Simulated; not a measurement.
## AlNi: geometry relaxation (part 1 of 2)

- system: AlNi (C2/m, 2 atoms in the cell)
- method: DFT PBE, scalar-relativistic, plane waves, PAW, no spin polarisation

The structure derives from a Materials Project entry.

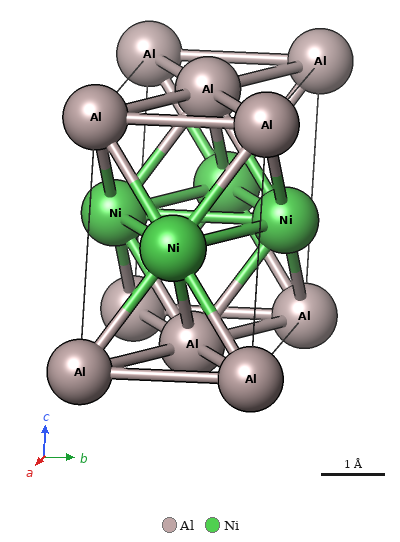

**Figure 1.** The input geometry (ball-and-stick view of the cell 2 times as large as that of the calculation, set on its symmetry axes, seen slightly off an axis). Near neighbours in the crystal (not all of them lie inside the picture): Al has 6 Al at 2.69 to 2.79 Å and 6 Ni at 2.48 to 2.53 Å; Ni has 6 Al at 2.48 to 2.53 Å and 6 Ni at 2.69 to 2.79 Å.

**Results in brief**

- outcome: converged
- space group (tolerance 0.01 Å): C2/m (12) → R-3m (166)
- electrons treated: 21
- free energy: −6378.0511 eV
- Fermi energy: 12.935 eV
- gap on the k-point mesh: none (metallic)
- pressure: 0.00 GPa
- final volume: 25.21 Å³
- largest force (length of the vector) at the end: under 0.001 eV/Å
- final cell: a = 2.730 Å, b = 2.730 Å, c = 4.210 Å, α = 108.91°, β = 108.91°, γ = 60.01°
- hardware: 1 thread of Arm Neoverse V2, 24 GiB of memory available, shared host
- wall time: 2.3 min
- peak memory: 0.65 GiB

The run has no spin polarisation, so a magnetic state may lie lower.

**Input file**
```yaml
crystal:
  lattice:
    - [2.300681, -1.39468, 0.0]
    - [2.300681, 1.39468, 0.0]
    - [-1.356451, 0.0, 3.880838]
  atoms:
    - { symbol: Al, position: [0.0, 0.0, 0.0] }
    - { symbol: Ni, position: [0.5, 0.5, 0.5] }
basis:
  ecutwfc: 420
kpoints:
  mp_grid: { grid: [18, 18, 12] }
hamiltonian:
  xc: pbe
scf:
  occupations: { method: gaussian, width: 0.1 }
output:
  forces: true
  stress: true
  eigenvalues: true
  write_density: true
  write_potential: true
  elf: true
  volumetric_format: npy
relax:
  adjacent_minimum: "off"
  f_tol: 0.005
  max_steps: 80
  cell: { stress_tol: 0.05 }
```

Launched with:
```bash
dft run input.yaml --threads 1 --pin off --max-ram 2560MiB --backend cpu --events-out ev --progress --plain --runs-dir out
```

**What the program printed**
```
Engine: dft, aarch64-unknown-linux-gnu
Pseudopotentials: kind: paw
Pseudopotential: Al, paw, valence charge 3, recommended cutoff 420 eV (normal), Al.paw
Pseudopotential: Ni, paw, valence charge 18, recommended cutoff 420 eV (normal), Ni.paw
Functional definition: PBE
  parameter kappa = 0.804
  parameter beta = 0.06672455060314922
  exchange = pbe_x(kappa = kappa, mu = beta*pi^2/3)
  correlation = pbe_c(beta = beta)
Crystal: 2 atoms, lattice volume = 24.905 Å³
Basis set: ecut = 420 eV, 495 PW (Γ), exchange–correlation on 36×36×60 points (8 copies of the dense FFT grid, shifted against one another)
Bands: 15, of which v1, the nominal top of the filled ones, is band 11 counted from 1 (10 counted from 0)
Symmetry: 4 space group operations
Space group: C2/m (ITA 12), of the structure as read, at distance tolerance 2.9e-5 Å
k-points: 1037 of 3888
Non-local potential: Al, projectors of the file, l = 0: 2, l = 1: 2, l = 2: 1
Non-local potential: Ni, projectors of the file, l = 0: 3, l = 1: 2, l = 2: 3, l = 3: 1
PAW form: soft (Blöchl's): semilocal exchange-correlation on the pseudo side does not see the compensation charge
PAW one-centre angular grid: Al, 110 points (default); XC on 64 Gauss nodes
PAW one-centre angular grid: Ni, 590 points (default); XC on 64 Gauss nodes
Initial density: superposition of atomic densities (neutral atoms: chi_scale 0, normalization atom), corrected by the library's trained network
Initial wavefunctions: pseudopotential atomic-orbital guess
Functional: x = pbe(κ = 0.804, μ = 0.2195149727645171), c = pbe(β = 0.06672455060314922)
SCF iter   1: F=—  HF=-6378.042830 eV  |F-HF|=—  |Δ(HF+E_count)|=         —  Δρ=4.38e-3  dr2=5.99e-3  ethr=1.77e-3  ⟨swp⟩=4.5  Hψ=71108  notcnv=0
preconditioner: auto → none  [metal: Δε(μ)=0.003 eV  Ē_g=9.224 eV  σ=0.100 eV  W_gap=0.02  n_scr=2 (ndim 8)  ℏωp=26.8 eV  f_vac=0.000  D(μ)=0.77/eV (n_scr^D=2)  sad-step TF]
SCF iter   2: F=—  HF=-6378.042609 eV  |F-HF|=—  |Δ(HF+E_count)|=   2.21e-4  Δρ=4.36e-3  dr2=5.64e-3  ethr=2.85e-5  ⟨swp⟩=1.2  Hψ=24130  notcnv=0
SCF iter   3: F=—  HF=-6378.041799 eV  |F-HF|=—  |Δ(HF+E_count)|=   8.10e-4  Δρ=7.07e-4  dr2=8.52e-5  ethr=2.69e-5  ⟨swp⟩=1.3  Hψ=16113  notcnv=0
SCF iter   4: F=—  HF=-6378.041759 eV  |F-HF|=—  |Δ(HF+E_count)|=   4.08e-5  Δρ=1.47e-4  dr2=2.67e-6  ethr=4.06e-7  ⟨swp⟩=2.4  Hψ=23138  notcnv=0
iter 5 did not close the SCF: its close was put off for the readings that it lacked (scf_convergence_deferred on its scf_iter line)
SCF iter   5: F=-6378.041760 eV  HF=-6378.041760 eV  |F-HF|=5.50e-10  |Δ(HF+E_count)|=   1.17e-6  Δρ=1.45e-5  dr2=2.75e-8  ethr=1.27e-8  ⟨swp⟩=2.2  Hψ=21275  notcnv=0
SCF iter   6: F=-6378.041760 eV  HF=-6378.041760 eV  |F-HF|=1.33e-9  |Δ(HF+E_count)|=   7.24e-9  Δρ=3.07e-6  dr2=1.15e-9  ethr=1.31e-10  ⟨swp⟩=6.6  Hψ=91053  notcnv=0
SCF 1 converged in 6 iterations: F = -6378.041760 eV  dr2 = 1.15e-9
  greatest PAW one-centre occupation: 1.001 electrons in one spin orbital (limit 2), on the Ni atom at site 1 (counted from 0), in its partial waves of l = 1
relax step   1: F+E_penalty+E_count = -6378.04175976 eV  Δ(F+E_penalty+E_count) = +0.000e0 eV  max|allowed force component| = 1.972e-31 eV/Å  Δτ_max = 0.0000 Å  P = +1.869 GPa  Ω = 24.905 Å³  (6 SCF iters, dr2 threshold 1.00e-7 eV, accepted)
Crystal: 2 atoms, lattice volume = 25.101 Å³
Basis set: ecut = 420 eV, 499 PW (Γ), exchange–correlation on 36×36×60 points (8 copies of the dense FFT grid, shifted against one another)
Initial density: handed on by an earlier stage of this run
Initial wavefunctions: those handed on with the density
iter 1 solved again at ethr=5.15e-7 eV; its pass at ethr=3.10e-3 eV (dr2=1.08e-4 eV) is discarded
SCF iter   1: F=—  HF=-6378.045186 eV  |F-HF|=—  |Δ(HF+E_count)|=         —  Δρ=1.00e-3  dr2=1.30e-4  ethr=5.15e-7  ⟨swp⟩=2.3  Hψ=104286  notcnv=0
preconditioner: auto → none  [metal: Δε(μ)=0.004 eV  Ē_g=9.188 eV  σ=0.100 eV  W_gap=0.02  n_scr=2 (ndim 8)  ℏωp=26.7 eV  f_vac=0.000  D(μ)=0.77/eV (n_scr^D=2)]
SCF iter   2: F=—  HF=-6378.045124 eV  |F-HF|=—  |Δ(HF+E_count)|=   6.19e-5  Δρ=3.26e-4  dr2=1.04e-5  ethr=5.15e-7  ⟨swp⟩=1.0  Hψ=15688  notcnv=0
SCF iter   3: F=—  HF=-6378.045121 eV  |F-HF|=—  |Δ(HF+E_count)|=   3.48e-6  Δρ=9.96e-5  dr2=1.15e-6  ethr=4.96e-8  ⟨swp⟩=2.2  Hψ=22155  notcnv=0
iter 4 did not close the SCF: its close was put off for the readings that it lacked (scf_convergence_deferred on its scf_iter line)
SCF iter   4: F=-6378.045120 eV  HF=-6378.045120 eV  |F-HF|=2.79e-8  |Δ(HF+E_count)|=   2.91e-7  Δρ=1.84e-5  dr2=4.23e-8  ethr=5.46e-9  ⟨swp⟩=2.0  Hψ=21381  notcnv=0
iter 5 did not close the SCF: its close was put off for the readings that it lacked (scf_convergence_deferred on its scf_iter line)
SCF iter   5: F=-6378.045120 eV  HF=-6378.045120 eV  |F-HF|=2.32e-10  |Δ(HF+E_count)|=   1.37e-9  Δρ=2.33e-6  dr2=6.43e-10  ethr=2.01e-10  ⟨swp⟩=2.0  Hψ=22835  notcnv=0
SCF iter   6: F=-6378.045120 eV  HF=-6378.045120 eV  |F-HF|=0.00e0  |Δ(HF+E_count)|=  8.37e-11  Δρ=1.40e-7  dr2=1.98e-12  ethr=3.06e-12  ⟨swp⟩=4.4  Hψ=75341  notcnv=0
SCF 2 converged in 6 iterations: F = -6378.045120 eV  dr2 = 1.98e-12
relax step   2: F+E_penalty+E_count = -6378.04512038 eV  Δ(F+E_penalty+E_count) = -3.361e-3 eV  max|allowed force component| = 6.311e-30 eV/Å  Δτ_max = 0.0000 Å  P = +0.699 GPa  Ω = 25.101 Å³  energy of the carried Pulay correction = -7.249e-5 eV  (6 SCF iters, dr2 threshold 2.00e-7 eV, accepted)
Crystal: 2 atoms, lattice volume = 25.340 Å³
Basis set: ecut = 420 eV, 509 PW (Γ), exchange–correlation on 36×36×60 points (8 copies of the dense FFT grid, shifted against one another)
iter 1 solved again at ethr=1.85e-6 eV; its pass at ethr=3.10e-3 eV (dr2=3.89e-4 eV) is discarded
SCF iter   1: F=—  HF=-6378.049842 eV  |F-HF|=—  |Δ(HF+E_count)|=         —  Δρ=2.10e-3  dr2=3.79e-4  ethr=1.85e-6  ⟨swp⟩=2.5  Hψ=110056  notcnv=0
preconditioner: auto → none  [metal: Δε(μ)=0.006 eV  Ē_g=9.110 eV  σ=0.100 eV  W_gap=0.03  n_scr=2 (ndim 8)  ℏωp=26.6 eV  f_vac=0.000  D(μ)=0.79/eV (n_scr^D=2)]
SCF iter   2: F=—  HF=-6378.049800 eV  |F-HF|=—  |Δ(HF+E_count)|=   4.23e-5  Δρ=1.03e-3  dr2=8.73e-5  ethr=1.80e-6  ⟨swp⟩=1.0  Hψ=15555  notcnv=0
SCF iter   3: F=—  HF=-6378.049756 eV  |F-HF|=—  |Δ(HF+E_count)|=   4.38e-5  Δρ=9.21e-5  dr2=1.06e-6  ethr=4.16e-7  ⟨swp⟩=1.6  Hψ=19348  notcnv=0
iter 4 did not close the SCF: its close was put off for the readings that it lacked (scf_convergence_deferred on its scf_iter line)
SCF iter   4: F=-6378.049756 eV  HF=-6378.049756 eV  |F-HF|=1.03e-7  |Δ(HF+E_count)|=   1.79e-7  Δρ=3.40e-5  dr2=1.56e-7  ethr=5.04e-9  ⟨swp⟩=2.6  Hψ=26311  notcnv=0
iter 5 did not close the SCF: its close was put off for the readings that it lacked (scf_convergence_deferred on its scf_iter line)
SCF iter   5: F=-6378.049756 eV  HF=-6378.049756 eV  |F-HF|=2.19e-9  |Δ(HF+E_count)|=   1.61e-8  Δρ=7.23e-6  dr2=5.68e-9  ethr=7.42e-10  ⟨swp⟩=2.5  Hψ=22284  notcnv=0
SCF iter   6: F=-6378.049756 eV  HF=-6378.049756 eV  |F-HF|=4.55e-12  |Δ(HF+E_count)|=  2.66e-10  Δρ=8.19e-7  dr2=7.33e-11  ethr=2.70e-11  ⟨swp⟩=5.6  Hψ=90781  notcnv=0
SCF 3 converged in 6 iterations: F = -6378.049756 eV  dr2 = 7.33e-11
relax step   3: F+E_penalty+E_count = -6378.04975611 eV  Δ(F+E_penalty+E_count) = -4.636e-3 eV  max|allowed force component| = 0.000e0 eV/Å  Δτ_max = 0.0000 Å  P = -0.796 GPa  Ω = 25.340 Å³  energy of the carried Pulay correction = -1.526e-4 eV  (6 SCF iters, dr2 threshold 2.00e-7 eV, accepted)
Crystal: 2 atoms, lattice volume = 25.199 Å³
Basis set: ecut = 420 eV, 501 PW (Γ), exchange–correlation on 36×36×60 points (8 copies of the dense FFT grid, shifted against one another)
iter 1 solved again at ethr=7.19e-7 eV; its pass at ethr=3.10e-3 eV (dr2=1.51e-4 eV) is discarded
SCF iter   1: F=—  HF=-6378.050898 eV  |F-HF|=—  |Δ(HF+E_count)|=         —  Δρ=9.76e-4  dr2=9.88e-5  ethr=7.19e-7  ⟨swp⟩=3.0  Hψ=108227  notcnv=0
preconditioner: auto → none  [metal: Δε(μ)=0.005 eV  Ē_g=9.160 eV  σ=0.100 eV  W_gap=0.03  n_scr=2 (ndim 8)  ℏωp=26.7 eV  f_vac=0.000  D(μ)=0.77/eV (n_scr^D=2)]
SCF iter   2: F=—  HF=-6378.050843 eV  |F-HF|=—  |Δ(HF+E_count)|=   5.53e-5  Δρ=3.95e-4  dr2=1.22e-5  ethr=4.71e-7  ⟨swp⟩=1.0  Hψ=15890  notcnv=0
SCF iter   3: F=—  HF=-6378.050842 eV  |F-HF|=—  |Δ(HF+E_count)|=   9.53e-7  Δρ=8.54e-5  dr2=7.89e-7  ethr=5.79e-8  ⟨swp⟩=2.5  Hψ=22242  notcnv=0
iter 4 did not close the SCF: its close was put off for the readings that it lacked (scf_convergence_deferred on its scf_iter line)
SCF iter   4: F=-6378.050842 eV  HF=-6378.050842 eV  |F-HF|=1.73e-8  |Δ(HF+E_count)|=   1.25e-7  Δρ=1.76e-5  dr2=3.82e-8  ethr=3.76e-9  ⟨swp⟩=2.0  Hψ=21822  notcnv=0
iter 5 did not close the SCF: its close was put off for the readings that it lacked (scf_convergence_deferred on its scf_iter line)
SCF iter   5: F=-6378.050842 eV  HF=-6378.050842 eV  |F-HF|=5.64e-11  |Δ(HF+E_count)|=   1.57e-9  Δρ=1.59e-6  dr2=2.56e-10  ethr=1.82e-10  ⟨swp⟩=2.7  Hψ=25969  notcnv=0
SCF iter   6: F=-6378.050842 eV  HF=-6378.050842 eV  |F-HF|=5.46e-12  |Δ(HF+E_count)|=  4.73e-11  Δρ=3.08e-7  dr2=1.24e-11  ethr=1.22e-12  ⟨swp⟩=5.4  Hψ=83317  notcnv=0
SCF 4 converged in 6 iterations: F = -6378.050842 eV  dr2 = 1.24e-11
relax step   4: F+E_penalty+E_count = -6378.05084169 eV  Δ(F+E_penalty+E_count) = -1.086e-3 eV  max|allowed force component| = 5.049e-29 eV/Å  Δτ_max = 0.0000 Å  P = +0.019 GPa  Ω = 25.199 Å³  energy of the carried Pulay correction = -9.833e-5 eV  (6 SCF iters, dr2 threshold 2.00e-7 eV, accepted)
Crystal: 2 atoms, lattice volume = 25.203 Å³
iter 1 solved again at ethr=3.00e-8 eV; its pass at ethr=3.10e-3 eV (dr2=6.30e-6 eV) is discarded
SCF iter   1: F=—  HF=-6378.050934 eV  |F-HF|=—  |Δ(HF+E_count)|=         —  Δρ=2.75e-4  dr2=7.49e-6  ethr=3.00e-8  ⟨swp⟩=3.0  Hψ=100820  notcnv=0
preconditioner: auto → none  [metal: Δε(μ)=0.002 eV  Ē_g=9.160 eV  σ=0.100 eV  W_gap=0.01  n_scr=2 (ndim 8)  ℏωp=26.7 eV  f_vac=0.000  D(μ)=0.77/eV (n_scr^D=2)]
SCF iter   2: F=—  HF=-6378.050893 eV  |F-HF|=—  |Δ(HF+E_count)|=   4.07e-5  Δρ=1.23e-4  dr2=1.21e-6  ethr=3.00e-8  ⟨swp⟩=1.0  Hψ=15555  notcnv=0
iter 3 did not close the SCF: its close was put off for the readings that it lacked (scf_convergence_deferred on its scf_iter line)
SCF iter   3: F=-6378.050893 eV  HF=-6378.050893 eV  |F-HF|=2.67e-9  |Δ(HF+E_count)|=   2.84e-7  Δρ=9.98e-6  dr2=6.20e-9  ethr=5.78e-9  ⟨swp⟩=2.1  Hψ=21680  notcnv=0
iter 4 did not close the SCF: its close was put off for the readings that it lacked (scf_convergence_deferred on its scf_iter line)
SCF iter   4: F=-6378.050893 eV  HF=-6378.050893 eV  |F-HF|=1.97e-9  |Δ(HF+E_count)|=  5.49e-10  Δρ=3.82e-6  dr2=1.85e-9  ethr=2.95e-11  ⟨swp⟩=2.0  Hψ=26444  notcnv=0
iter 5 did not close the SCF: its close was put off for the readings that it lacked (scf_convergence_deferred on its scf_iter line)
SCF iter   5: F=-6378.050893 eV  HF=-6378.050893 eV  |F-HF|=1.27e-11  |Δ(HF+E_count)|=  4.71e-10  Δρ=4.69e-7  dr2=2.16e-11  ethr=8.79e-12  ⟨swp⟩=2.0  Hψ=21624  notcnv=0
SCF iter   6: F=-6378.050893 eV  HF=-6378.050893 eV  |F-HF|=2.73e-12  |Δ(HF+E_count)|=  6.37e-12  Δρ=7.77e-8  dr2=5.44e-13  ethr=1.00e-12  ⟨swp⟩=5.0  Hψ=73272  notcnv=0
SCF 5 converged in 6 iterations: F = -6378.050893 eV  dr2 = 5.44e-13
relax step   5: F+E_penalty+E_count = -6378.05089316 eV  Δ(F+E_penalty+E_count) = -5.147e-5 eV  max|allowed force component| = 5.364e-29 eV/Å  Δτ_max = 0.0000 Å  P = +0.001 GPa  Ω = 25.203 Å³  energy of the carried Pulay correction = -1.001e-4 eV  (6 SCF iters, dr2 threshold 1.18e-7 eV, accepted)
Basis set: ecut = 420 eV, 501 PW (Γ), exchange–correlation on 40×40×60 points (8 copies of the dense FFT grid, shifted against one another)
Initial wavefunctions: pseudopotential atomic-orbital guess (no wavefunctions were taken with the density)
iter 1 solved again at ethr=1.69e-8 eV; its pass at ethr=3.10e-3 eV (dr2=3.55e-6 eV) is discarded
SCF iter   1: F=—  HF=-6378.050959 eV  |F-HF|=—  |Δ(HF+E_count)|=         —  Δρ=5.63e-4  dr2=1.82e-6  ethr=1.69e-8  ⟨swp⟩=3.0  Hψ=119027  notcnv=0
SCF iter   2: F=—  HF=-6378.051095 eV  |F-HF|=—  |Δ(HF+E_count)|=   1.36e-4  Δρ=2.82e-4  dr2=5.22e-7  ethr=8.66e-9  ⟨swp⟩=1.0  Hψ=15555  notcnv=0
SCF iter   3: F=—  HF=-6378.051140 eV  |F-HF|=—  |Δ(HF+E_count)|=   4.50e-5  Δρ=2.36e-5  dr2=6.99e-8  ethr=2.49e-9  ⟨swp⟩=1.0  Hψ=15555  notcnv=0
SCF iter   4: F=—  HF=-6378.051140 eV  |F-HF|=—  |Δ(HF+E_count)|=   1.21e-8  Δρ=4.42e-6  dr2=1.74e-9  ethr=3.33e-10  ⟨swp⟩=2.2  Hψ=21086  notcnv=0
SCF iter   5: F=—  HF=-6378.051140 eV  |F-HF|=—  |Δ(HF+E_count)|=   6.34e-9  Δρ=9.87e-7  dr2=1.09e-10  ethr=8.28e-12  ⟨swp⟩=1.3  Hψ=16174  notcnv=0
SCF iter   6: F=-6378.051140 eV  HF=-6378.051140 eV  |F-HF|=0.00e0  |Δ(HF+E_count)|=  1.46e-10  Δρ=9.30e-8  dr2=1.25e-12  ethr=1.00e-12  ⟨swp⟩=5.5  Hψ=65165  notcnv=0
SCF 6 converged in 6 iterations: F = -6378.051140 eV  dr2 = 1.25e-12
relax step   6: F+E_penalty+E_count = -6378.05113990 eV  Δ(F+E_penalty+E_count) = -2.467e-4 eV  max|allowed force component| = 4.733e-29 eV/Å  Δτ_max = 0.0000 Å  P = +0.023 GPa  Ω = 25.203 Å³  stress off target by 5.21e-2 GPa  SCF on the basis re-selected at this cell (its energy is not comparable with the rows above)  (6 SCF iters)
basis re-selected at this cell: Δ(F+E_penalty+E_count) = -2.467e-4 eV, ΔP = +0.022 GPa vs the last step (what re-selecting the basis moved, of the pressure what is left beyond the Pulay correction that the steps carried, after the strain that the cell walked since its last selection, with what the two solves' SCF thresholds leave and, on support functions, any second-order correction that the steps lacked; it is no measure of the basis error at this ecutwfc). The dense FFT grid was sized anew with the basis: this SCF ran on 20×20×30 points, the steps before it on 18×18×30, so part of this shift can come from that change (see relax.cell in the input reference). This SCF's stress stands 5.21e-2 GPa from its target on what of the cell is left free (relax.cell.stress_tol is 5.00e-2 GPa) and its largest allowed force component is 4.73e-29 eV/Å (relax.f_tol is 5.00e-3 eV/Å): not within both, so this SCF does not close the relaxation
Crystal: 2 atoms, lattice volume = 25.207 Å³
Basis set: ecut = 420 eV, 505 PW (Γ), exchange–correlation on 40×40×60 points (8 copies of the dense FFT grid, shifted against one another)
iter 1 solved again at ethr=1.58e-9 eV; its pass at ethr=3.10e-3 eV (dr2=3.32e-7 eV) is discarded
```
